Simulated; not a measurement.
System: zincblende HgS, space group F-43m (No. 216), 2 atoms in the primitive cell, relaxed with r2SCAN; unstrained, cubic a = 5.930 Å. All lengths are scaled by the strain listed; symmetry fixes the atoms. Points keep the names and reduced coordinates of the unstrained primitive cell. Level of theory: PBE, built-in PAW set, no spin polarisation, no spin-orbit coupling, 8×8×8 k mesh, 420 eV cutoff, Fermi-Dirac smearing of 0.02 eV.

At 0 % the lowest conduction levels at the points plotted lie −0.49 eV (Γ), 1.59 eV (L), 3.18 eV (X) and 3.28 eV (U) above the valence top at Γ.

Q: How does each level move from −2.64 % to +2.36 %?

A: Γ falls by 0.20 eV, L falls by 0.07 eV, X falls by 0.22 eV and U falls by 0.25 eV. Straight lines through the points have slopes of −38 at Γ, −15 at L, −46 at X and −49 at U (meV for each 1 % of strain). The lowest is the one at Γ, over the whole range.

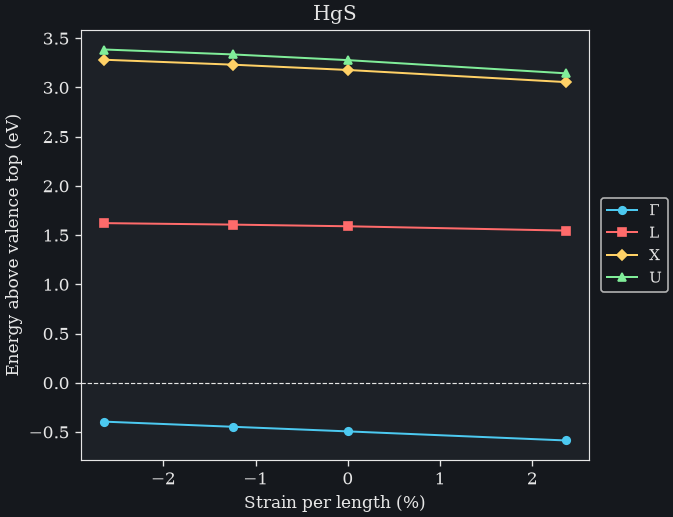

Lowest conduction level at each named k point, counted from the valence-band top at Γ. A negative value at Γ means that the s-like level, then filled, lies under the p-like triplet: the bands are inverted and there is no gap. The names follow the standardised cell of this lattice; in reduced coordinates of the cell that was run, L is (0, 0, 0.5), X is (−0.5, −0.5, 0) and U is (−0.375, −0.375, 0.25).

```csv
strain,Γ (eV),L (eV),X (eV),U (eV)
−2.64 %,−0.39,1.62,3.28,3.39
−1.25 %,−0.45,1.61,3.23,3.34
0 %,−0.49,1.59,3.18,3.28
+2.36 %,−0.59,1.55,3.05,3.14
```

Spin-orbit coupling is left out, which matters for Hg. The usual form of HgS is cinnabar. Whether the bands of zincblende HgS are inverted is disputed; GW and measurements point to a positive gap.

Time and hardware: 4 timed runs behind this (PBE single point; inputs of 2 atoms) needed 0.33 to 1.1 s of wall time each, on 4 threads of AMD EPYC 9R45 (Zen 5) or Arm Neoverse V2. Launch command: `dft run input.yaml --threads 4 --pin off --max-ram 5529MiB --backend cpu --events-out ev --progress --plain --runs-dir out`. The hosts were shared, so the times are rough. The program was a development build.
